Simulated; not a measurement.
System: C, space group P6_3/mmc (No. 194).

Starting cell:
```xyz
4
Lattice="2.5221 0.0000 0.0000 -1.2611 2.1842 0.0000 0.0000 0.0000 4.1186" Properties=species:S:1:pos:R:3 pbc="T T T"
C     0.0000    1.4561    0.2574
C     1.2611    0.7281    2.3167
C     0.0000    1.4561    1.8019
C     1.2611    0.7281    3.8612
```

Computed with an electronic-structure code: volume and cell lengths of one structure relaxed by several density functionals; plane waves with PAW datasets, Γ-centred k mesh. All runs: no spin polarisation.

```csv
setting,value
occupations,Gaussian
smearing width,0.02 eV
```

The space group named is that of the starting cell.

What does the calculation give for the volume by functional? The cases: PBEsol; PBE; PBE+D3(BJ).

PBEsol gives 5.62503 Å³/atom, PBE+D3(BJ) 5.63914 Å³/atom and PBE 5.70916 Å³/atom. The gap on the k mesh, in eV, is 3.054 for PBEsol, 3.354 for PBE and 3.305 for PBE+D3(BJ).

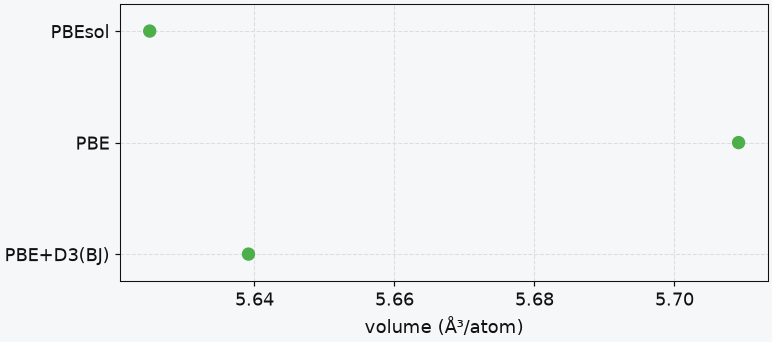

Wall-clock times with 4 atoms in the input, where recorded: PBE+D3(BJ) cell relaxation, 4.7 s; PBE cell relaxation, 4.9 s; PBEsol cell relaxation, 5.2 s. They ran on one thread of AMD EPYC 9R14 (Zen 4). This isn't a like-for-like benchmark. The hosts were shared, so the times are rough. The program was a development build.
